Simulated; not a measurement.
Geometry relaxation, with input and output: Al9Ga8N15 (charge −1) (part 3 of 3)

Continued. System: Al9Ga8N15 (defect cell, 32 atoms in the cell, total charge −1). Method: DFT PBE, scalar-relativistic, plane waves, PAW, spin-polarised; cutoff 420 eV, 2×2×2 k-mesh, Gaussian smearing of 0.01 eV, collinear spins. The structure derives from a Materials Project entry. It belongs to a series of runs on one base structure; here: Al on a N site (g), charge -1, atoms relaxed at the host's cell.

## File populations.tsv, continued
```
14	Ga	0_4S	-	0.410189	0.410704
14	Ga	1_4P	-	0.740322	0.742048
14	Ga	2_3D	-	4.989125	4.989130
15	Ga	0_4S	-	0.412672	0.412028
15	Ga	1_4P	-	0.742811	0.742551
15	Ga	2_3D	-	4.988859	4.988626
16	Al	0_3S	-	0.399976	0.390877
16	Al	1_3P	-	1.465952	1.024417
17	N	0_2S	-	0.719096	0.706378
17	N	1_2P	-	2.243888	2.192382
18	N	0_2S	-	0.711855	0.712255
18	N	1_2P	-	2.228879	2.226149
19	N	0_2S	-	0.711855	0.712255
19	N	1_2P	-	2.228879	2.226149
20	N	0_2S	-	0.701050	0.700500
20	N	1_2P	-	2.251696	2.243419
21	N	0_2S	-	0.701050	0.700500
21	N	1_2P	-	2.251696	2.243419
22	N	0_2S	-	0.702276	0.702103
22	N	1_2P	-	2.250692	2.245372
23	N	0_2S	-	0.719096	0.706378
23	N	1_2P	-	2.243888	2.192382
24	N	0_2S	-	0.712949	0.710337
24	N	1_2P	-	2.236424	2.219689
25	N	0_2S	-	0.712949	0.710337
25	N	1_2P	-	2.236424	2.219689
26	N	0_2S	-	0.712949	0.710337
26	N	1_2P	-	2.236424	2.219689
27	N	0_2S	-	0.711769	0.710110
27	N	1_2P	-	2.233780	2.221914
28	N	0_2S	-	0.711769	0.710110
28	N	1_2P	-	2.233780	2.221914
29	N	0_2S	-	0.712949	0.710337
29	N	1_2P	-	2.236424	2.219689
30	N	0_2S	-	0.711769	0.710110
30	N	1_2P	-	2.233780	2.221914
31	N	0_2S	-	0.711769	0.710110
31	N	1_2P	-	2.233780	2.221914
```

## Trajectory as extended XYZ (Å, eV, eV/Å), 7 frames, from step=1 to step=7
```
32
Lattice="-6.3365 0.0000 -4.4631 6.3365 0.0000 -4.4631 0.0000 -6.3365 4.4631" Properties=species:S:1:pos:R:3:forces:R:3 step=1 energy=-40870.33333
Al   -1.5841   -1.3564   -7.0251    0.0000  -0.7759   1.2041
Al   -1.5841   -4.9801    1.9012    0.0000   0.7759   1.2041
Al    1.6244   -1.5722   -2.1831    0.1113  -0.0279  -0.0025
Al   -4.7927   -1.5722   -2.1831   -0.1113  -0.0279  -0.0025
Al   -4.7927   -4.7643   -2.1831   -0.1113   0.0279  -0.0025
Al    1.6244   -4.7643   -2.1831    0.1113   0.0279  -0.0025
Al   -1.5841   -1.6068   -2.2305    0.0000   0.1357   0.1193
Al   -1.5841   -4.7297   -2.2305    0.0000  -0.1357   0.1193
Ga    0.2424   -3.1683   -4.2350   -0.4182   0.0000  -0.3730
Ga    0.0338    0.0762   -0.0417   -0.2263   0.0634  -0.1358
Ga    2.9259   -3.1683    0.2281    0.4182   0.0000  -0.3730
Ga   -3.1316   -3.1683   -0.0070    0.0522   0.0000   0.1291
Ga   -3.2021   -0.0762   -4.5049    0.2263  -0.0634  -0.1358
Ga    3.1345    0.0762   -4.5049    0.2263   0.0634  -0.1358
Ga   -0.0367   -3.1683   -0.0070   -0.0522   0.0000   0.1291
Ga    0.0338   -0.0762   -4.5049   -0.2263  -0.0634  -0.1358
Al    4.7524   -3.1683   -1.0422    0.0000   0.0000  -0.7832
N    -1.5841    0.0437   -1.1830    0.0000  -1.1702  -0.0963
N     1.5014   -3.1683   -1.1565   -0.2867   0.0000  -0.0341
N    -4.6697   -3.1683   -1.1565    0.2867   0.0000  -0.0341
N     1.5841    0.0000   -1.1648    0.0000   0.0000  -0.0579
N     1.5841    0.0000   -5.6279    0.0000   0.0000  -0.0579
N    -1.5841   -3.1683   -1.1687    0.0000   0.0000  -0.1033
N    -1.5841   -0.0437   -5.6462    0.0000   1.1702  -0.0963
N     0.0583   -1.5298   -7.8529    0.2637   0.2091  -0.3431
N     0.0583   -4.8068    1.0733    0.2637  -0.2091  -0.3431
N     3.1100   -1.5298   -3.3898   -0.2637   0.2091  -0.3431
N    -3.2219   -1.5092   -3.1842   -0.1984   0.0917   0.2574
N    -3.2219   -4.8273   -3.1842   -0.1984  -0.0917   0.2574
N     3.1100   -4.8068   -3.3898   -0.2637  -0.2091  -0.3431
N     0.0537   -1.5092   -3.1842    0.1984   0.0917   0.2574
N     0.0537   -4.8273   -3.1842    0.1984  -0.0917   0.2574
32
Lattice="-6.3365 0.0000 -4.4631 6.3365 0.0000 -4.4631 0.0000 -6.3365 4.4631" Properties=species:S:1:pos:R:3:forces:R:3 step=2 energy=-40870.56333
Al   -1.5841   -1.3637   -6.9652    0.0000   0.1143   0.3285
Al   -1.5841   -4.9728    1.9611    0.0000  -0.1143   0.3285
Al    1.6316   -1.5736   -2.1820   -0.0026  -0.0039  -0.0534
Al   -4.7999   -1.5736   -2.1820    0.0026  -0.0039  -0.0534
Al   -4.7999   -4.7629   -2.1820    0.0026   0.0039  -0.0534
Al    1.6316   -4.7629   -2.1820   -0.0026   0.0039  -0.0534
Al   -1.5841   -1.6362   -2.2575    0.0000   0.2463   0.2392
Al   -1.5841   -4.7004   -2.2575    0.0000  -0.2463   0.2392
Ga    0.2286   -3.1683   -4.2649    0.0103   0.0000  -0.0249
Ga    0.0253    0.0768   -0.0479   -0.1600  -0.0822  -0.0105
Ga    2.9397   -3.1683    0.1983   -0.0103   0.0000  -0.0249
Ga   -3.1201   -3.1683    0.0135    0.0277   0.0000   0.0384
Ga   -3.1936   -0.0768   -4.5110    0.1600   0.0822  -0.0105
Ga    3.1430    0.0768   -4.5110    0.1600  -0.0822  -0.0105
Ga   -0.0482   -3.1683    0.0135   -0.0277   0.0000   0.0384
Ga    0.0253   -0.0768   -4.5110   -0.1600   0.0822  -0.0105
Al    4.7524   -3.1683   -1.0728    0.0000   0.0000  -0.0818
N    -1.5841   -0.0280   -1.1889    0.0000  -0.3670  -0.0686
N     1.4789   -3.1683   -1.1548   -0.0003   0.0000   0.0034
N    -4.6472   -3.1683   -1.1548    0.0003   0.0000   0.0034
N     1.5841    0.0000   -1.1648    0.0000   0.0000  -0.0254
N     1.5841    0.0000   -5.6279    0.0000   0.0000  -0.0254
N    -1.5841   -3.1683   -1.1645    0.0000   0.0000  -0.1329
N    -1.5841    0.0280   -5.6521    0.0000   0.3670  -0.0686
N     0.0466   -1.5170   -7.8458    0.2146   0.0083  -0.1503
N     0.0466   -4.8196    1.0805    0.2146  -0.0083  -0.1503
N     3.1217   -1.5170   -3.3826   -0.2146   0.0083  -0.1503
N    -3.2339   -1.5137   -3.1894   -0.0276  -0.0041   0.0224
N    -3.2339   -4.8229   -3.1894   -0.0276   0.0041   0.0224
N     3.1217   -4.8196   -3.3826   -0.2146  -0.0083  -0.1503
N     0.0656   -1.5137   -3.1894    0.0276  -0.0041   0.0224
N     0.0656   -4.8229   -3.1894    0.0276   0.0041   0.0224
32
Lattice="-6.3365 0.0000 -4.4631 6.3365 0.0000 -4.4631 0.0000 -6.3365 4.4631" Properties=species:S:1:pos:R:3:forces:R:3 step=3 energy=-40870.59256
Al   -1.5841   -1.3467   -6.9451    0.0000   0.0763   0.0653
Al   -1.5841   -4.9899    1.9811    0.0000  -0.0763   0.0653
Al    1.6282   -1.5735   -2.1849   -0.0056   0.0085  -0.0139
Al   -4.7965   -1.5735   -2.1849    0.0056   0.0085  -0.0139
Al   -4.7965   -4.7631   -2.1849    0.0056  -0.0085  -0.0139
Al    1.6282   -4.7631   -2.1849   -0.0056  -0.0085  -0.0139
Al   -1.5841   -1.6367   -2.2567    0.0000   0.0414   0.0942
Al   -1.5841   -4.6999   -2.2567    0.0000  -0.0414   0.0942
Ga    0.2282   -3.1683   -4.2708    0.0251   0.0000   0.0110
Ga    0.0200    0.0695   -0.0492   -0.0068  -0.0391   0.0212
Ga    2.9401   -3.1683    0.1923   -0.0251   0.0000   0.0110
Ga   -3.1157   -3.1683    0.0162    0.0279   0.0000   0.0349
Ga   -3.1882   -0.0695   -4.5123    0.0068   0.0391   0.0212
Ga    3.1483    0.0695   -4.5123    0.0068  -0.0391   0.0212
Ga   -0.0526   -3.1683    0.0162   -0.0279   0.0000   0.0349
Ga    0.0200   -0.0695   -4.5123   -0.0068   0.0391   0.0212
Al    4.7524   -3.1683   -1.0804    0.0000   0.0000  -0.0411
N    -1.5841   -0.0598   -1.1859    0.0000  -0.0169  -0.0386
N     1.4736   -3.1683   -1.1559    0.0334   0.0000   0.0011
N    -4.6418   -3.1683   -1.1559   -0.0334   0.0000   0.0011
N     1.5841    0.0000   -1.1649    0.0000   0.0000  -0.0244
N     1.5841    0.0000   -5.6281    0.0000   0.0000  -0.0244
N    -1.5841   -3.1683   -1.1693    0.0000   0.0000  -0.0427
N    -1.5841    0.0598   -5.6490    0.0000   0.0169  -0.0386
N     0.0495   -1.5168   -7.8442    0.0544  -0.0016  -0.0452
N     0.0495   -4.8197    1.0821    0.0544   0.0016  -0.0452
N     3.1188   -1.5168   -3.3811   -0.0544  -0.0016  -0.0452
N    -3.2323   -1.5122   -3.1935    0.0093  -0.0023  -0.0131
N    -3.2323   -4.8244   -3.1935    0.0093   0.0023  -0.0131
N     3.1188   -4.8197   -3.3811   -0.0544   0.0016  -0.0452
N     0.0640   -1.5122   -3.1935   -0.0093  -0.0023  -0.0131
N     0.0640   -4.8244   -3.1935   -0.0093   0.0023  -0.0131
32
Lattice="-6.3365 0.0000 -4.4631 6.3365 0.0000 -4.4631 0.0000 -6.3365 4.4631" Properties=species:S:1:pos:R:3:forces:R:3 step=4 energy=-40870.59467
Al   -1.5841   -1.3286   -6.9468    0.0000   0.0009   0.0162
Al   -1.5841   -5.0079    1.9795    0.0000  -0.0009   0.0162
Al    1.6255   -1.5747   -2.1862   -0.0022   0.0025   0.0096
Al   -4.7937   -1.5747   -2.1862    0.0022   0.0025   0.0096
Al   -4.7937   -4.7618   -2.1862    0.0022  -0.0025   0.0096
Al    1.6255   -4.7618   -2.1862   -0.0022  -0.0025   0.0096
Al   -1.5841   -1.6364   -2.2465    0.0000  -0.0110  -0.0181
Al   -1.5841   -4.7001   -2.2465    0.0000   0.0110  -0.0181
Ga    0.2186   -3.1683   -4.2756   -0.0463   0.0000  -0.0087
Ga    0.0226    0.0696   -0.0483    0.0004  -0.0066   0.0166
Ga    2.9497   -3.1683    0.1875    0.0463   0.0000  -0.0087
Ga   -3.1165   -3.1683    0.0211    0.0165   0.0000   0.0169
Ga   -3.1908   -0.0696   -4.5114   -0.0004   0.0066   0.0166
Ga    3.1457    0.0696   -4.5114   -0.0004  -0.0066   0.0166
Ga   -0.0518   -3.1683    0.0211   -0.0165   0.0000   0.0169
Ga    0.0226   -0.0696   -4.5114    0.0004   0.0066   0.0166
Al    4.7524   -3.1683   -1.1111    0.0000   0.0000   0.1081
N    -1.5841   -0.0649   -1.1811    0.0000   0.0106  -0.0112
N     1.4758   -3.1683   -1.1535   -0.0147   0.0000  -0.0058
N    -4.6441   -3.1683   -1.1535    0.0147   0.0000  -0.0058
N     1.5841    0.0000   -1.1678    0.0000   0.0000  -0.0097
N     1.5841    0.0000   -5.6310    0.0000   0.0000  -0.0097
N    -1.5841   -3.1683   -1.1646    0.0000   0.0000  -0.0027
N    -1.5841    0.0649   -5.6443    0.0000  -0.0106  -0.0112
N     0.0530   -1.5151   -7.8440    0.0152   0.0201  -0.0284
N     0.0530   -4.8214    1.0823    0.0152  -0.0201  -0.0284
N     3.1153   -1.5151   -3.3808   -0.0152   0.0201  -0.0284
N    -3.2289   -1.5139   -3.1932    0.0306  -0.0060  -0.0139
N    -3.2289   -4.8226   -3.1932    0.0306   0.0060  -0.0139
N     3.1153   -4.8214   -3.3808   -0.0152  -0.0201  -0.0284
N     0.0606   -1.5139   -3.1932   -0.0306  -0.0060  -0.0139
N     0.0606   -4.8226   -3.1932   -0.0306   0.0060  -0.0139
32
Lattice="-6.3365 0.0000 -4.4631 6.3365 0.0000 -4.4631 0.0000 -6.3365 4.4631" Properties=species:S:1:pos:R:3:forces:R:3 step=5 energy=-40870.59481
Al   -1.5841   -1.3348   -6.9413    0.0000   0.0028  -0.0333
Al   -1.5841   -5.0017    1.9849    0.0000  -0.0028  -0.0333
Al    1.6228   -1.5746   -2.1869    0.0036   0.0043   0.0022
Al   -4.7911   -1.5746   -2.1869   -0.0036   0.0043   0.0022
Al   -4.7911   -4.7619   -2.1869   -0.0036  -0.0043   0.0022
Al    1.6228   -4.7619   -2.1869    0.0036  -0.0043   0.0022
Al   -1.5841   -1.6369   -2.2494    0.0000   0.0082   0.0080
Al   -1.5841   -4.6996   -2.2494    0.0000  -0.0082   0.0080
Ga    0.2225   -3.1683   -4.2748    0.0504   0.0000  -0.0002
Ga    0.0218    0.0690   -0.0493   -0.0021  -0.0052   0.0021
Ga    2.9458   -3.1683    0.1884   -0.0504   0.0000  -0.0002
Ga   -3.1129   -3.1683    0.0239   -0.0164   0.0000   0.0021
Ga   -3.1901   -0.0690   -4.5124    0.0021   0.0052   0.0021
Ga    3.1465    0.0690   -4.5124    0.0021  -0.0052   0.0021
Ga   -0.0554   -3.1683    0.0239    0.0164   0.0000   0.0021
Ga    0.0218   -0.0690   -4.5124   -0.0021   0.0052   0.0021
Al    4.7524   -3.1683   -1.0922    0.0000   0.0000  -0.0861
N    -1.5841   -0.0646   -1.1834    0.0000   0.0032   0.0022
N     1.4713   -3.1683   -1.1536    0.0198   0.0000  -0.0097
N    -4.6396   -3.1683   -1.1536   -0.0198   0.0000  -0.0097
N     1.5841    0.0000   -1.1690    0.0000   0.0000   0.0007
N     1.5841    0.0000   -5.6322    0.0000   0.0000   0.0007
N    -1.5841   -3.1683   -1.1661    0.0000   0.0000   0.0024
N    -1.5841    0.0646   -5.6466    0.0000  -0.0032   0.0022
N     0.0538   -1.5126   -7.8446   -0.0126  -0.0317   0.0132
N     0.0538   -4.8239    1.0817   -0.0126   0.0317   0.0132
N     3.1144   -1.5126   -3.3814    0.0126  -0.0317   0.0132
N    -3.2264   -1.5140   -3.1965   -0.0213   0.0004   0.0186
N    -3.2264   -4.8225   -3.1965   -0.0213  -0.0004   0.0186
N     3.1144   -4.8239   -3.3814    0.0126   0.0317   0.0132
N     0.0581   -1.5140   -3.1965    0.0213   0.0004   0.0186
N     0.0581   -4.8225   -3.1965    0.0213  -0.0004   0.0186
32
Lattice="-6.3365 0.0000 -4.4631 6.3365 0.0000 -4.4631 0.0000 -6.3365 4.4631" Properties=species:S:1:pos:R:3:forces:R:3 step=6 energy=-40870.59554
Al   -1.5841   -1.3333   -6.9451    0.0000   0.0041   0.0047
Al   -1.5841   -5.0033    1.9812    0.0000  -0.0041   0.0047
Al    1.6241   -1.5742   -2.1863    0.0003  -0.0032   0.0018
Al   -4.7923   -1.5742   -2.1863   -0.0003  -0.0032   0.0018
Al   -4.7923   -4.7623   -2.1863   -0.0003   0.0032   0.0018
Al    1.6241   -4.7623   -2.1863    0.0003   0.0032   0.0018
Al   -1.5841   -1.6364   -2.2479    0.0000  -0.0021   0.0012
Al   -1.5841   -4.7001   -2.2479    0.0000   0.0021   0.0012
Ga    0.2213   -3.1683   -4.2755    0.0010   0.0000  -0.0002
Ga    0.0219    0.0691   -0.0479    0.0022  -0.0008  -0.0050
Ga    2.9470   -3.1683    0.1877   -0.0010   0.0000  -0.0002
Ga   -3.1152   -3.1683    0.0223    0.0015   0.0000  -0.0013
Ga   -3.1901   -0.0691   -4.5111   -0.0022   0.0008  -0.0050
Ga    3.1464    0.0691   -4.5111   -0.0022  -0.0008  -0.0050
Ga   -0.0531   -3.1683    0.0223   -0.0015   0.0000  -0.0013
Ga    0.0219   -0.0691   -4.5111    0.0022   0.0008  -0.0050
Al    4.7524   -3.1683   -1.1002    0.0000   0.0000   0.0036
N    -1.5841   -0.0637   -1.1828    0.0000   0.0025  -0.0016
N     1.4737   -3.1683   -1.1544   -0.0003   0.0000   0.0011
N    -4.6420   -3.1683   -1.1544    0.0003   0.0000   0.0011
N     1.5841    0.0000   -1.1681    0.0000   0.0000   0.0025
N     1.5841    0.0000   -5.6312    0.0000   0.0000   0.0025
N    -1.5841   -3.1683   -1.1651    0.0000   0.0000  -0.0026
N    -1.5841    0.0637   -5.6459    0.0000  -0.0025  -0.0016
N     0.0539   -1.5146   -7.8448   -0.0030   0.0030  -0.0008
N     0.0539   -4.8219    1.0815   -0.0030  -0.0030  -0.0008
N     3.1144   -1.5146   -3.3816    0.0030   0.0030  -0.0008
N    -3.2275   -1.5142   -3.1946    0.0011   0.0012   0.0008
N    -3.2275   -4.8223   -3.1946    0.0011  -0.0012   0.0008
N     3.1144   -4.8219   -3.3816    0.0030  -0.0030  -0.0008
N     0.0593   -1.5142   -3.1946   -0.0011   0.0012   0.0008
N     0.0593   -4.8223   -3.1946   -0.0011  -0.0012   0.0008
32
Lattice="-6.3365 0.0000 -4.4631 6.3365 0.0000 -4.4631 0.0000 -6.3365 4.4631" Properties=species:S:1:pos:R:3:forces:R:3 step=7 energy=-40870.59554
Al   -1.5841   -1.3333   -6.9451    0.0000   0.0039   0.0046
Al   -1.5841   -5.0033    1.9812    0.0000  -0.0039   0.0046
Al    1.6241   -1.5742   -2.1863    0.0003  -0.0031   0.0018
Al   -4.7923   -1.5742   -2.1863   -0.0003  -0.0031   0.0018
Al   -4.7923   -4.7623   -2.1863   -0.0003   0.0031   0.0018
Al    1.6241   -4.7623   -2.1863    0.0003   0.0031   0.0018
Al   -1.5841   -1.6364   -2.2479    0.0000  -0.0020   0.0012
Al   -1.5841   -4.7001   -2.2479    0.0000   0.0020   0.0012
Ga    0.2213   -3.1683   -4.2755    0.0011   0.0000  -0.0003
Ga    0.0219    0.0691   -0.0479    0.0022  -0.0008  -0.0048
Ga    2.9470   -3.1683    0.1877   -0.0011   0.0000  -0.0003
Ga   -3.1152   -3.1683    0.0223    0.0012   0.0000  -0.0015
Ga   -3.1901   -0.0691   -4.5111   -0.0022   0.0008  -0.0048
Ga    3.1464    0.0691   -4.5111   -0.0022  -0.0008  -0.0048
Ga   -0.0531   -3.1683    0.0223   -0.0012   0.0000  -0.0015
Ga    0.0219   -0.0691   -4.5111    0.0022   0.0008  -0.0048
Al    4.7524   -3.1683   -1.1002    0.0000   0.0000   0.0032
N    -1.5841   -0.0637   -1.1828    0.0000   0.0025  -0.0017
N     1.4737   -3.1683   -1.1544   -0.0004   0.0000   0.0011
N    -4.6420   -3.1683   -1.1544    0.0004   0.0000   0.0011
N     1.5841    0.0000   -1.1681    0.0000   0.0000   0.0024
N     1.5841    0.0000   -5.6312    0.0000   0.0000   0.0024
N    -1.5841   -3.1683   -1.1651    0.0000   0.0000  -0.0024
N    -1.5841    0.0637   -5.6459    0.0000  -0.0025  -0.0017
N     0.0539   -1.5146   -7.8448   -0.0030   0.0030  -0.0008
N     0.0539   -4.8219    1.0815   -0.0030  -0.0030  -0.0008
N     3.1144   -1.5146   -3.3816    0.0030   0.0030  -0.0008
N    -3.2275   -1.5142   -3.1946    0.0011   0.0012   0.0007
N    -3.2275   -4.8223   -3.1946    0.0011  -0.0012   0.0007
N     3.1144   -4.8219   -3.3816    0.0030  -0.0030  -0.0008
N     0.0593   -1.5142   -3.1946   -0.0011   0.0012   0.0007
N     0.0593   -4.8223   -3.1946   -0.0011  -0.0012   0.0007
```

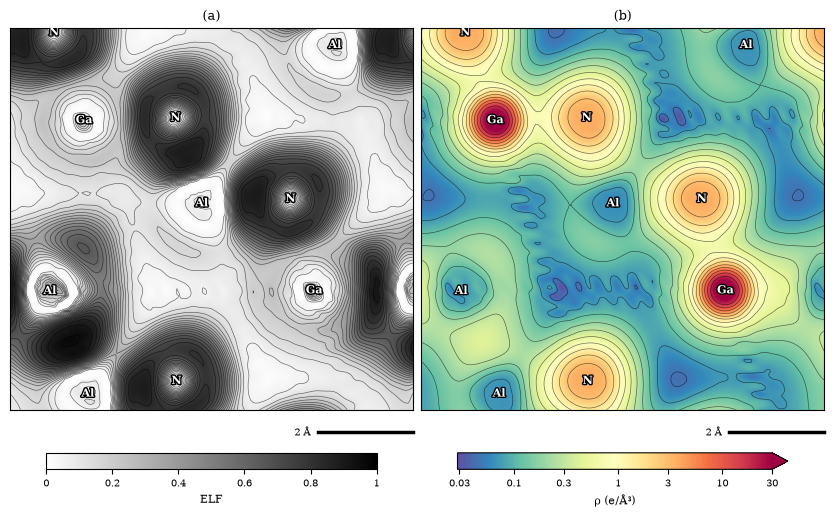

Figure 1. (a) ELF; (b) valence electron density on the (100) plane of the calculation cell. Al–N (1.86 Å): the density is about 0.72 e/Å³ at the midpoint; the ELF is about 0.90 at the midpoint. Ga–N (1.92 Å): ρ at the midpoint is about 0.82 e/Å³; the ELF is about 0.50 at the midpoint. Al–Al (2.30 Å): ρ at the midpoint is about 0.43 e/Å³, a local maximum along the line; the ELF peaks at about 0.95 between the atoms, which marks a covalent bond. Al–N (1.88 Å): ρ is about 0.71 e/Å³ halfway; the ELF is about 0.90 at the midpoint. Ga–N (1.95 Å): ρ at the midpoint is about 0.74 e/Å³; the ELF is about 0.45 at the midpoint. Away from the nuclei the density in this plane falls to 0.03 e/Å³ at its lowest. The plotted fields are those of the smooth pseudo-waves, so they aren't physical inside the PAW spheres.

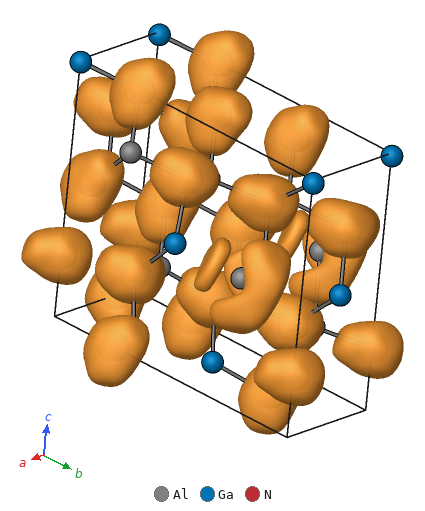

Figure 2. Isosurface of the electron localisation function at 0.7 (orange), seen slightly off an axis. Core shells and regions of very low density are left out. Sticks mark near contacts. The outline is the calculation cell. Profiles from the grid: Al–N (1.86 Å): the ELF is about 0.90 at the midpoint. Ga–N (1.92 Å): the ELF is about 0.50 at the midpoint.

A run of the PBE relaxation behind this (32 atoms in its input) took 2 min on 4 threads of Arm Neoverse V1, with a peak memory of 1.2 GiB. The command was `dft run input.yaml --threads 4 --pin off --max-ram 6144MiB --backend cpu --events-out ev --progress --plain --runs-dir out`. The machine was shared with other jobs. The program was a development build.
